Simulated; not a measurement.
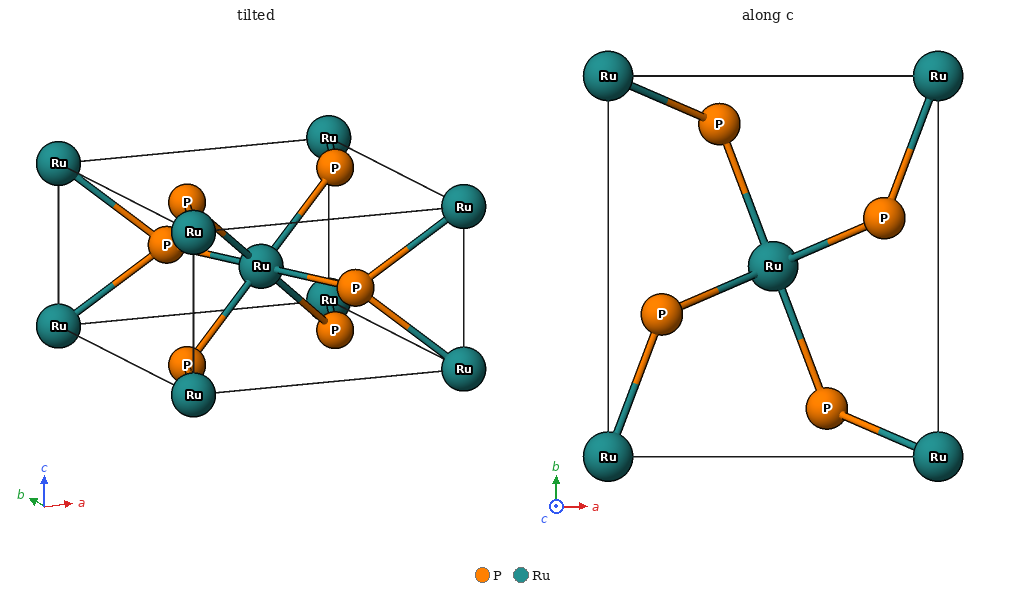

Structure drawing (ball-and-stick), viewed slightly off an axis and along the c axis. The frame is the conventional unit cell; atoms at its boundary are shown with their periodic copies.

P₂Ru, space group Pnnm (No. 58), a = 5.117 Å, b = 5.902 Å, c = 2.896 Å, α = 90.00°, β = 90.00°, γ = 90.00°. The cell started as a structure listed in the Materials Project. Earlier steps of the study, as a rule a relaxation of our own, may have changed the cell and positions, so they can lie some per cent off the listed ones. It went into a calculation with the program.

This one geometry was computed with an electronic-structure code (DFT, plane waves, PAW) at six levels of theory: PBE with spin-orbit coupling, dielectric-dependent PBE0 (fraction 1/eps_inf of PBE), PBE0, HSE06, r2SCAN0 and r2SCAN. It was relaxed beforehand with r2SCAN.

Which level gives the highest pressure at this volume, and what does that say about its equilibrium volume?

Highest: PBE with spin-orbit coupling (2.0 GPa), which points to the largest equilibrium volume. Lowest, with the smallest volume: r2SCAN0 (-5.4 GPa). Levels within 0.5 GPa of each other can't be told apart.

How does the band gap change with the level of theory?

PBE with spin-orbit coupling: a gap of 0.49 eV, indirect; r2SCAN: a gap of 0.62 eV, indirect; dielectric-dependent PBE0 (fraction 1/eps_inf of PBE): a gap of 0.71 eV, indirect; HSE06: a gap of 1.06 eV, indirect; PBE0: a gap of 1.73 eV, indirect; r2SCAN0: a gap of 1.83 eV, indirect.

Collect the results in a table.

| level | cutoff (eV) | k-mesh of the run's cell | gap (eV) | pressure (GPa) |
| --- | --- | --- | --- | --- |
| PBE with spin-orbit coupling | 420 | 6×4×8 | 0.49 | 2.0 |
| dielectric-dependent PBE0 (fraction 1/eps_inf of PBE) | 420 | 4×4×6 | 0.71 | 0.7 |
| PBE0 | 420 | 4×4×6 | 1.73 | -4.3 |
| HSE06 | 420 | 4×4×6 | 1.06 | -4.2 |
| r2SCAN0 | 500 | 4×4×6 | 1.83 | -5.4 |
| r2SCAN | 500 | 6×4×8 | 0.62 | 0.0 |

Gaps are taken on the k-mesh or band path of each run.

Time and hardware: 6 timed runs behind this (inputs of 6 atoms) took 8.7 s to 3 min of wall time each (median 2.1 min), on 4 threads of Arm Neoverse V1. Among them: r2SCAN single point, 8.7 s; HSE06 single point, 2.1 min; PBE0 single point, 2.2 min; r2SCAN0 single point, 3 min. Launch command: `dft run input.yaml --threads 4 --pin off --max-ram 5529MiB --backend cpu --events-out ev --progress --plain --runs-dir out`. The times give a sense of scale, and aren't a controlled comparison. The hosts were shared, so the times are rough. The program was a development build.
